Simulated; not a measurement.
# CoO (Fm-3m): equation of state

How stiff is CoO in PBE, and what volume does it want? The cell is scaled to several volumes.

Program: an electronic-structure code. These are calculated values, not measurements. Logs are shortened: lines on timing, memory, paths and dates and some standing lists are left out, and cuts for length are marked.

## 1. Starting point

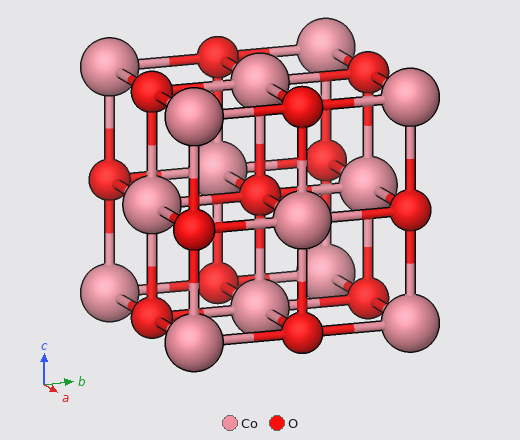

The structure, seen slightly off an axis (cobalt pink, oxygen red).

## 2. Single point, PBE, collinear spin, ferromagnetic start, 9.10 Å³/atom (volume scaled by 0.94)

The input, input.yaml:

```yaml
crystal:
  lattice:
    - [0.0, 2.0879877907, 2.0879877907]
    - [2.0879877907, 0.0, 2.0879877907]
    - [2.0879877907, 2.0879877907, 0.0]
  atoms:
    - { symbol: Co, position: [0.0, 0.0, 0.0], spin: 2.0 }
    - { symbol: O, position: [0.5, 0.5, 0.5] }
hamiltonian:
  xc: pbe
  pseudopotentials: { kind: paw }
magnetization:
  spin_polarized: true
kpoints:
  mp_grid: { grid: [11, 11, 11] }
scf:
  occupations: { method: fermi_dirac, width: 0.05 }
output:
  forces: true
  stress: true
  eigenvalues: true
```

Potentials or basis: built-in PAW.

On the command line:

```bash
$ dft run input.yaml --threads 1 --pin off --max-ram 2560MiB --backend cpu --events-out ev --progress --plain --runs-dir out
```

The log of the run:

```text
Warning: RAYON_NUM_THREADS=1 ignored (pool sized by the plan → 1); use --threads N
Engine: dft, x86_64-unknown-linux-gnu
Pseudopotentials: kind: paw
Pseudopotential: Co, paw, valence charge 17, recommended cutoff 420 eV (normal), Co.paw
Pseudopotential: O, paw, valence charge 6, recommended cutoff 420 eV (normal), O.paw
Functional definition: PBE
  parameter kappa = 0.804
  parameter beta = 0.06672455060314922
  exchange = pbe_x(kappa = kappa, mu = beta*pi^2/3)
  correlation = pbe_c(beta = beta)
Crystal: 2 atoms, lattice volume = 18.206 Å³
Basis set: ecut = 420 eV, 339 PW (Γ), exchange–correlation on 40×40×40 points (8 copies of the dense FFT grid, shifted against one another)
Bands: 17, of which v1, the nominal top of the filled ones, is band 12 counted from 1 (11 counted from 0)
Symmetry: 48 space group operations
Space group: Fm-3m (ITA 225), of the structure as read, at distance tolerance 2.6e-5 Å
Magnetic group: BNS 225.116 (UNI 1618), of the structure as read, at distance tolerance 2.6e-5 Å
k-points: 56 of 1331
Non-local potential: Co, projectors of the file, l = 0: 3, l = 1: 2, l = 2: 3, l = 3: 1
Non-local potential: O, projectors of the file, l = 0: 2, l = 1: 2, l = 2: 1
PAW form: soft (Blöchl's): semilocal exchange-correlation on the pseudo side does not see the compensation charge
PAW one-centre angular grid: Co, 590 points (default); XC on 64 Gauss nodes
PAW one-centre angular grid: O, 110 points (default); XC on 64 Gauss nodes
Initial density: superposition of atomic densities (chi_scale 0.1, normalization cell, long waves kept (reshape's long-wave potential 0.00 eV rms))
Starting moments: Σ|m| = 2 μB on 1 of 2 sites
Initial wavefunctions: pseudopotential atomic-orbital guess
Functional: x = pbe(κ = 0.804, μ = 0.2195149727645171), c = pbe(β = 0.06672455060314922)
SCF iter   1: F=—  HF=-5690.935580 eV  |F-HF|=—  |Δ(HF+E_count)|=         —  Δρ=1.12e-1 (↑1.12e-1 ↓9.53e-2)  dr2=5.18e0  dr2_m=1.46e-1  M=2.087 μB ∫|m|=2.087 μB  β_m=0.30  ethr=3.10e-3  ⟨swp⟩=5.6  Hψ=8293  notcnv=0
Mixer restart at iter 1: flushing history
preconditioner: auto → none  [metal: Δε(μ)=0.007 eV  Ē_g=13.639 eV  σ=0.050 eV  W_gap=0.04  n_scr=8 (ndim 8)  ℏωp=33.7 eV  f_vac=0.000  D(μ)=4.81/eV (n_scr^D=112)  sad-step TF]
SCF iter   2: F=—  HF=-5691.648542 eV  |F-HF|=—  |Δ(HF+E_count)|=   7.13e-1  Δρ=7.17e-2 (↑7.17e-2 ↓5.03e-2)  dr2=6.91e-1  dr2_m=4.20e-1  M=2.404 μB ∫|m|=2.405 μB  β_m=0.39  ethr=3.10e-3  ⟨swp⟩=3.1  Hψ=4612  notcnv=0  defer=30
SCF iter   3: F=—  HF=-5692.009865 eV  |F-HF|=—  |Δ(HF+E_count)|=   3.61e-1  Δρ=4.85e-2 (↑4.49e-2 ↓4.85e-2)  dr2=7.21e-2  dr2_m=3.23e-1  M=2.619 μB ∫|m|=2.621 μB  β_m=0.33  ethr=3.00e-3  ⟨swp⟩=2.0  Hψ=3301  notcnv=0  defer=31
SCF iter   4: F=—  HF=-5691.979935 eV  |F-HF|=—  |Δ(HF+E_count)|=         —  Δρ=1.70e-2 (↑8.22e-3 ↓1.70e-2)  dr2=7.96e-2  dr2_m=5.78e-3  M=2.474 μB ∫|m|=2.479 μB  β_m=0.70  ethr=3.13e-4  ⟨swp⟩=2.2  Hψ=3173  notcnv=0  defer=34
Mixer restart at iter 4: flushing history
SCF iter   5: F=—  HF=-5692.069269 eV  |F-HF|=—  |Δ(HF+E_count)|=   8.93e-2  Δρ=4.69e-2 (↑2.47e-2 ↓4.69e-2)  dr2=2.22e-1  dr2_m=1.59e-1  M=2.789 μB ∫|m|=2.797 μB  β_m=0.33  ethr=3.13e-4  ⟨swp⟩=3.4  Hψ=4409  notcnv=0  defer=41  recentre
SCF iter   6: F=—  HF=-5692.029939 eV  |F-HF|=—  |Δ(HF+E_count)|=   3.93e-2  Δρ=1.31e-2 (↑1.19e-2 ↓1.31e-2)  dr2=8.19e-3  dr2_m=2.21e-2  M=2.616 μB ∫|m|=2.623 μB  β_m=0.76  ethr=3.13e-4  ⟨swp⟩=3.2  Hψ=3831  notcnv=0  defer=46
SCF iter   7: F=—  HF=-5692.082288 eV  |F-HF|=—  |Δ(HF+E_count)|=   5.23e-2  Δρ=2.77e-2 (↑1.39e-2 ↓2.77e-2)  dr2=6.72e-2  dr2_m=5.78e-2  M=2.774 μB ∫|m|=2.784 μB  β_m=0.28  ethr=3.56e-5  ⟨swp⟩=2.3  Hψ=4271  notcnv=0  defer=46  recentre
SCF iter   8: F=—  HF=-5692.052165 eV  |F-HF|=—  |Δ(HF+E_count)|=   3.01e-2  Δρ=1.23e-2 (↑8.97e-3 ↓1.23e-2)  dr2=3.92e-3  dr2_m=1.60e-2  M=2.676 μB ∫|m|=2.684 μB  β_m=0.20  ethr=3.56e-5  ⟨swp⟩=2.4  Hψ=3848  notcnv=0  defer=46
SCF iter   9: F=—  HF=-5692.084290 eV  |F-HF|=—  |Δ(HF+E_count)|=   3.21e-2  Δρ=5.04e-3 (↑2.41e-3 ↓5.04e-3)  dr2=2.21e-3  dr2_m=1.36e-3  M=2.726 μB ∫|m|=2.736 μB  β_m=0.43  ethr=1.70e-5  ⟨swp⟩=2.0  Hψ=3920  notcnv=0  defer=47
SCF iter  10: F=—  HF=-5692.089946 eV  |F-HF|=—  |Δ(HF+E_count)|=   5.66e-3  Δρ=1.06e-2 (↑8.64e-3 ↓1.06e-2)  dr2=2.07e-3  dr2_m=1.48e-2  M=2.792 μB ∫|m|=2.807 μB  β_m=0.34  ethr=9.60e-6  ⟨swp⟩=2.0  Hψ=3756  notcnv=0  defer=47  recentre
SCF iter  11: F=—  HF=-5692.089338 eV  |F-HF|=—  |Δ(HF+E_count)|=   6.08e-4  Δρ=1.70e-3 (↑1.24e-3 ↓1.70e-3)  dr2=5.47e-4  dr2_m=9.12e-5  M=2.760 μB ∫|m|=2.773 μB  β_m=0.67  ethr=8.98e-6  ⟨swp⟩=2.0  Hψ=3292  notcnv=0  defer=47
SCF iter  12: F=—  HF=-5692.090143 eV  |F-HF|=—  |Δ(HF+E_count)|=   8.04e-4  Δρ=1.63e-3 (↑1.61e-3 ↓1.63e-3)  dr2=1.38e-4  dr2_m=3.79e-4  M=2.772 μB ∫|m|=2.786 μB  β_m=0.84  ethr=2.38e-6  ⟨swp⟩=2.2  Hψ=2951  notcnv=0  defer=47
SCF iter  13: F=—  HF=-5692.090170 eV  |F-HF|=—  |Δ(HF+E_count)|=   2.72e-5  Δρ=4.74e-4 (↑4.74e-4 ↓4.63e-4)  dr2=2.52e-6  dr2_m=3.46e-5  M=2.774 μB ∫|m|=2.787 μB  β_m=0.92  ethr=5.99e-7  ⟨swp⟩=1.7  Hψ=2300  notcnv=0  defer=47
SCF iter  14: F=—  HF=-5692.090260 eV  |F-HF|=—  |Δ(HF+E_count)|=   9.03e-5  Δρ=2.78e-5 (↑1.49e-5 ↓2.78e-5)  dr2=3.27e-8  dr2_m=6.16e-8  M=2.773 μB ∫|m|=2.786 μB  β_m=0.96  ethr=1.10e-8  ⟨swp⟩=2.1  Hψ=2727  notcnv=0  defer=47
SCF iter  15: F=—  HF=-5692.090260 eV  |F-HF|=—  |Δ(HF+E_count)|=   6.75e-8  Δρ=8.86e-6 (↑4.24e-6 ↓8.86e-6)  dr2=6.71e-9  dr2_m=6.50e-9  M=2.773 μB ∫|m|=2.786 μB  β_m=0.98  ethr=1.42e-10  ⟨swp⟩=2.2  Hψ=3077  notcnv=0  defer=47
SCF iter  16: F=-5692.090260 eV  HF=-5692.090260 eV  |F-HF|=2.66e-9  |Δ(HF+E_count)|=   2.40e-9  Δρ=3.80e-6 (↑1.22e-6 ↓3.80e-6)  dr2=2.41e-9  dr2_m=4.15e-10  M=2.773 μB ∫|m|=2.786 μB  ethr=2.92e-11  ⟨swp⟩=3.2  Hψ=6593  notcnv=0
SCF 1 converged in 16 iterations: F = -5692.090260 eV  dr2 = 2.41e-9
SCF converged after 16 iterations
Magnetization: 2.7731 μB (12.8866 up, 10.1134 down)
Absolute magnetization: 2.7862 μB (∫|ρ↑−ρ↓|, with the PAW one-centre terms)
Spin contamination: 0.0103 ħ² per cell (⟨S²⟩ above its minimum at these occupations)
Per-site moments (μB) at R_I (Å): [(2.367840468067929, 0.8612949636637501), (0.2829938758643093, 0.8612949636637501)]
Free energy (F): -5692.090260 eV
Harris-Foulkes:  -5692.090260 eV  (|F-HF|=2.66e-9)
Internal energy: -5692.056512 eV  (E = F + TS)
E sigma→0 (E₀):  -5692.073386 eV
Entropy (-TS):   -0.033748 eV (-16.874 meV/atom)
Fermi energy:    15.112884 eV
--- Per-component energies (eV) ---
  E_band       = -280.428393
  E_kinetic    = 620.105660
  E_local      = -3344.787626  (includes V_loc(G=0)·N_el)
  E_nonlocal   = 514.660590
  E_hartree    = 1377.082116
  E_xc         = -229.374244
  E_vxc        = -294.859783  (∫ρ·V_xc dr)
  E_paw        = -1677.411876  (= ΣΔE_a)
  E_vpaw       = -529.710813  (= ΣTr[D̂ρ^β])
  E_aug_tail   = 0.002552  (compensation charges beyond the density's cutoff)
  E_ewald      = -2952.333685
  E_smearing   = -0.033748  (= −TS)
  E_closure    = -0.000000  (closes the sum)
  Σ components = -5692.090260   (vs F -5692.090260, Δ=0.00e0)
--- Forces (eV/Å), atoms counted from 1 ---
  atom   1  Co    -0.00000000     0.00000000    -0.00000000
  atom   2  O      0.00000000    -0.00000000     0.00000000
  max |Σ_I F_I| component: 2.24e-29 eV/Å
--- Stress (GPa, compression-positive) ---
        9.372277      -0.000000       0.000000
        0.000000       9.372277       0.000000
        0.000000       0.000000       9.372277
  P = ⅓ Tr σ = 9.3723 GPa (93.723 kbar)
--- Band table (eV; the first three rows and the last of 112) ---
  k-point 0 ↑: bands = ["-81.6882", "-44.9554", "-44.9554", "-44.9554", "-5.7176", "11.6626", "11.6626", "11.6626", "11.8444", "11.8444", "11.9955", "11.9955", "11.9955", "16.3482", "32.0135", "33.5954", "33.5954"]
  k-point 1 ↑: bands = ["-81.6877", "-44.9593", "-44.9559", "-44.9559", "-5.6220", "10.8069", "10.8533", "10.8533", "12.0397", "12.0397", "12.3188", "12.7109", "12.7109", "16.9224", "30.4964", "33.3210", "33.3210"]
  k-point 2 ↑: bands = ["-81.6868", "-44.9699", "-44.9573", "-44.9573", "-5.3546", "9.4609", "10.0560", "10.0560", "12.2123", "12.2123", "12.5735", "13.6136", "13.6136", "18.1267", "28.3498", "32.2344", "32.2344"]
  k-point 55 ↓: bands = ["-78.7489", "-42.1247", "-42.1220", "-42.1067", "-3.6814", "8.8410", "8.9064", "9.7643", "14.5027", "14.7893", "15.2552", "16.1200", "16.8471", "24.5192", "25.6767", "25.7763", "29.2814"]
```

Run time: 4.4 s. Hardware: 1 thread of AMD EPYC 7B13 (Zen 3), shared host; peak memory 0.36 GiB.

What came out:

```
Free energy            : -5692.0903 eV
Pressure               : 9.4 GPa
Band gap on the k mesh : none (metal or under the smearing width)
Net moment             : 2.77 μB per cell
Absolute moment        : 2.79 μB per cell
Site moments           : Co +2.37; O +0.28 μB
```

Caveat: the pressure holds a Pulay correction of +0.8 GPa for the finite cutoff; a cell with one magnetic atom can't hold antiferromagnetic order, which such compounds often take; semilocal functionals often make such compounds metallic where correlation or magnetic order opens a gap, which also shifts bond lengths.

## 3. Single point, PBE, collinear spin, ferromagnetic start, 9.30 Å³/atom (volume scaled by 0.96)

input.yaml: that of step 2 with these lines changed.

```diff
@@ -2,5 +2,5 @@
   lattice:
-    - [0.0, 2.0879877907, 2.0879877907]
-    - [2.0879877907, 0.0, 2.0879877907]
-    - [2.0879877907, 2.0879877907, 0.0]
+    - [0.0, 2.1026924146, 2.1026924146]
+    - [2.1026924146, 0.0, 2.1026924146]
+    - [2.1026924146, 2.1026924146, 0.0]
   atoms:
```

Potentials or basis: built-in PAW.

On the command line:

```bash
$ dft run input.yaml --threads 1 --pin off --max-ram 2560MiB --backend cpu --events-out ev --progress --plain --runs-dir out
```

Run time: 3.9 s. Hardware: 1 thread of AMD EPYC 7B13 (Zen 3), shared host; peak memory 0.36 GiB.

Results (log left out):

| Quantity | Value |
| --- | --- |
| Free energy | -5692.1078 eV |
| Pressure | 5.3 GPa |
| Band gap on the k mesh | none (metal or under the smearing width) |
| Net moment | 2.83 μB per cell |
| Absolute moment | 2.85 μB per cell |
| Site moments | Co +2.42; O +0.30 μB |

Caveat: the pressure holds a Pulay correction of +0.8 GPa for the finite cutoff; a cell with one magnetic atom can't hold antiferromagnetic order, which such compounds often take; semilocal functionals often make such compounds metallic where correlation or magnetic order opens a gap, which also shifts bond lengths.

## 4. Single point, PBE, collinear spin, ferromagnetic start, 9.49 Å³/atom (volume scaled by 0.98)

input.yaml: that of step 3 with these lines changed.

```diff
@@ -2,5 +2,5 @@
   lattice:
-    - [0.0, 2.1026924146, 2.1026924146]
-    - [2.1026924146, 0.0, 2.1026924146]
-    - [2.1026924146, 2.1026924146, 0.0]
+    - [0.0, 2.1171941998, 2.1171941998]
+    - [2.1171941998, 0.0, 2.1171941998]
+    - [2.1171941998, 2.1171941998, 0.0]
   atoms:
@@ -21 +21,5 @@
   eigenvalues: true
+  write_density: true
+  write_potential: true
+  elf: true
+  volumetric_format: npy
```

On the command line:

```bash
$ dft run input.yaml --threads 1 --pin off --max-ram 2560MiB --backend cpu --events-out ev --progress --plain --runs-dir out
```

It took 4.5 s on 1 thread of AMD EPYC 7B13 (Zen 3), shared host; peak memory 0.37 GiB.

The run converged. Its results:

```
Free energy            : -5692.1160 eV
Pressure               : 1.5 GPa
Band gap on the k mesh : none (metal or under the smearing width)
Net moment             : 2.88 μB per cell
Absolute moment        : 2.90 μB per cell
Site moments           : Co +2.46; O +0.31 μB
```

Caveat: the pressure holds a Pulay correction of +0.8 GPa for the finite cutoff; a cell with one magnetic atom can't hold antiferromagnetic order, which such compounds often take; semilocal functionals often make such compounds metallic where correlation or magnetic order opens a gap, which also shifts bond lengths.

## 5. Single point, PBE, collinear spin, ferromagnetic start, 9.68 Å³/atom

input.yaml: that of step 4 with these lines changed.

```diff
@@ -2,5 +2,5 @@
   lattice:
-    - [0.0, 2.1171941998, 2.1171941998]
-    - [2.1171941998, 0.0, 2.1171941998]
-    - [2.1171941998, 2.1171941998, 0.0]
+    - [0.0, 2.1315, 2.1315]
+    - [2.1315, 0.0, 2.1315]
+    - [2.1315, 2.1315, 0.0]
   atoms:
@@ -21,5 +21 @@
   eigenvalues: true
-  write_density: true
-  write_potential: true
-  elf: true
-  volumetric_format: npy
```

On the command line:

```bash
$ dft run input.yaml --threads 1 --pin off --max-ram 2560MiB --backend cpu --events-out ev --progress --plain --runs-dir out
```

Wall time 4 s (1 thread of AMD EPYC 7B13 (Zen 3), shared host); peak memory 0.36 GiB.

The run converged. Its results:

```
Free energy            : -5692.1157 eV
Pressure               : -1.8 GPa
Band gap on the k mesh : none (metal or under the smearing width)
Net moment             : 2.93 μB per cell
Absolute moment        : 2.94 μB per cell
Site moments           : Co +2.49; O +0.32 μB
```

Caveat: the pressure holds a Pulay correction of +0.7 GPa for the finite cutoff; a cell with one magnetic atom can't hold antiferromagnetic order, which such compounds often take; semilocal functionals often make such compounds metallic where correlation or magnetic order opens a gap, which also shifts bond lengths.

## 6. Single point, PBE, collinear spin, ferromagnetic start, 9.88 Å³/atom (volume scaled by 1.02)

input.yaml: that of step 5 with these lines changed.

```diff
@@ -2,5 +2,5 @@
   lattice:
-    - [0.0, 2.1315, 2.1315]
-    - [2.1315, 0.0, 2.1315]
-    - [2.1315, 2.1315, 0.0]
+    - [0.0, 2.1456163054, 2.1456163054]
+    - [2.1456163054, 0.0, 2.1456163054]
+    - [2.1456163054, 2.1456163054, 0.0]
   atoms:
```

Potentials or basis: built-in PAW.

On the command line:

```bash
$ dft run input.yaml --threads 1 --pin off --max-ram 2560MiB --backend cpu --events-out ev --progress --plain --runs-dir out
```

It took 4.1 s on 1 thread of AMD EPYC 7B13 (Zen 3), shared host; peak memory 0.36 GiB.

Results (log left out):

- Free energy: -5692.1073 eV
- Pressure: -5.0 GPa
- Band gap on the k mesh: none (metal or under the smearing width)
- Net moment: 2.96 μB per cell
- Absolute moment: 2.98 μB per cell
- Site moments: Co +2.52; O +0.33 μB

Caveat: the pressure holds a Pulay correction of +0.7 GPa for the finite cutoff; a cell with one magnetic atom can't hold antiferromagnetic order, which such compounds often take; semilocal functionals often make such compounds metallic where correlation or magnetic order opens a gap, which also shifts bond lengths.

## 7. Single point, PBE, collinear spin, ferromagnetic start, 10.07 Å³/atom (volume scaled by 1.04)

input.yaml: that of step 6 with these lines changed.

```diff
@@ -2,5 +2,5 @@
   lattice:
-    - [0.0, 2.1456163054, 2.1456163054]
-    - [2.1456163054, 0.0, 2.1456163054]
-    - [2.1456163054, 2.1456163054, 0.0]
+    - [0.0, 2.1595492692, 2.1595492692]
+    - [2.1595492692, 0.0, 2.1595492692]
+    - [2.1595492692, 2.1595492692, 0.0]
   atoms:
```

On the command line:

```bash
$ dft run input.yaml --threads 1 --pin off --max-ram 2560MiB --backend cpu --events-out ev --progress --plain --runs-dir out
```

Run time: 3.9 s. Hardware: 1 thread of AMD EPYC 7B13 (Zen 3), shared host; peak memory 0.34 GiB.

The run converged. Its results:

| Quantity | Value |
| --- | --- |
| Free energy | -5692.0917 eV |
| Pressure | -7.9 GPa |
| Band gap on the k mesh | none (metal or under the smearing width) |
| Net moment | 2.98 μB per cell |
| Absolute moment | 3.00 μB per cell |
| Site moments | Co +2.54; O +0.33 μB |

Caveat: the pressure holds a Pulay correction of +0.7 GPa for the finite cutoff; a cell with one magnetic atom can't hold antiferromagnetic order, which such compounds often take; semilocal functionals often make such compounds metallic where correlation or magnetic order opens a gap, which also shifts bond lengths.

## 8. Single point, PBE, collinear spin, ferromagnetic start, 10.27 Å³/atom (volume scaled by 1.06)

input.yaml: that of step 7 with these lines changed.

```diff
@@ -2,5 +2,5 @@
   lattice:
-    - [0.0, 2.1595492692, 2.1595492692]
-    - [2.1595492692, 0.0, 2.1595492692]
-    - [2.1595492692, 2.1595492692, 0.0]
+    - [0.0, 2.173304731, 2.173304731]
+    - [2.173304731, 0.0, 2.173304731]
+    - [2.173304731, 2.173304731, 0.0]
   atoms:
```

On the command line:

```bash
$ dft run input.yaml --threads 1 --pin off --max-ram 2560MiB --backend cpu --events-out ev --progress --plain --runs-dir out
```

Wall time 13 s (1 thread of AMD EPYC 7B13 (Zen 3), shared host); peak memory 0.62 GiB.

Results (log left out):

- Free energy: -5692.0692 eV
- Pressure: -10.6 GPa
- Band gap on the k mesh: none (metal or under the smearing width)
- Net moment: 2.99 μB per cell
- Absolute moment: 3.01 μB per cell
- Site moments: Co +2.55; O +0.33 μB

Caveat: the pressure holds a Pulay correction of +0.7 GPa for the finite cutoff; a cell with one magnetic atom can't hold antiferromagnetic order, which such compounds often take; semilocal functionals often make such compounds metallic where correlation or magnetic order opens a gap, which also shifts bond lengths.

## 9. Equation of state, PBE, collinear spin, ferromagnetic start

Potentials or basis: built-in PAW.

This step only gathers the single runs of the series.

Results:

| Quantity | Value |
| --- | --- |
| Equilibrium volume | 9.58 Å³/atom |
| Bulk modulus | 170 GPa |
| Pressure derivative of the bulk modulus | 2.9 |

Energy against volume, from the lowest point:
```csv
volume (Å³/atom),energy (meV/atom)
9.103,12.85
9.297,4.06
9.490,0.00
9.684,0.15
9.878,4.33
10.071,12.14
10.265,23.40
```

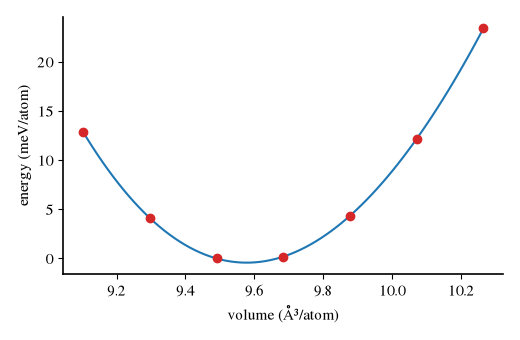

Energy against volume with the fitted curve.
